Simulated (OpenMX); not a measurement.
System: BiTe.

```cif
data_structure
_symmetry_space_group_name_H-M 'P 1'
_symmetry_Int_Tables_number 1
_cell_length_a 4.5750
_cell_length_b 4.5750
_cell_length_c 4.5750
_cell_angle_alpha 60.000
_cell_angle_beta 60.000
_cell_angle_gamma 60.000
_cell_volume 67.71
loop_
_atom_site_label
_atom_site_type_symbol
_atom_site_fract_x
_atom_site_fract_y
_atom_site_fract_z
_atom_site_occupancy
Bi1 Bi 0.00204 0.98294 0.02382 1
Te1 Te 0.50944 0.49611 0.50219 1
```

Space group P1; changed on purpose from its base cell (atoms moved at random by about 0.05 A); computed pressure about 2 GPa in this cell.

The calculation used Kohn-Sham DFT of a periodic cell, PBE, OpenMX 2013 PBE set (OpenMX 3.8.5).

### What will maps of the valence pseudo-density show?

Bi–Te (3.17 Å): ρ is about 0.23 e/Å³ halfway.

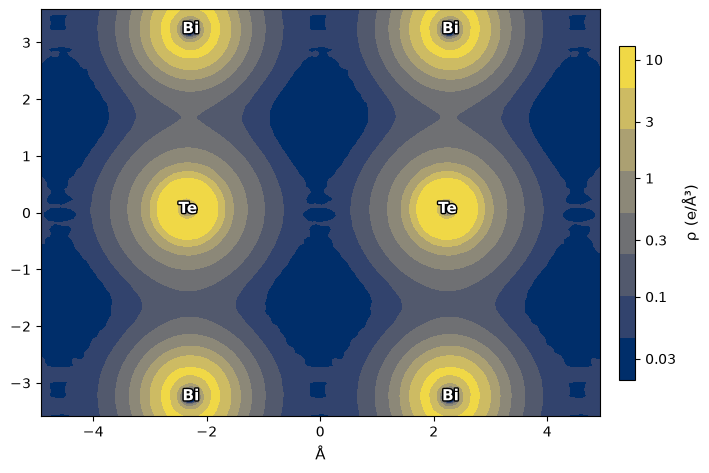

Computed valence pseudo-density on the (11̄0) plane of the conventional cell. 

The density is the valence pseudo-density of a pseudopotential calculation; it isn't the true density close to the nuclei.

The PBE single point behind this (2 atoms in its input) took 3.1 min of wall time on one thread of Arm Neoverse N1. Launch command: `openmx BiTe.dat -nt 1 > BiTe.std`. The host was shared, so the time is rough.
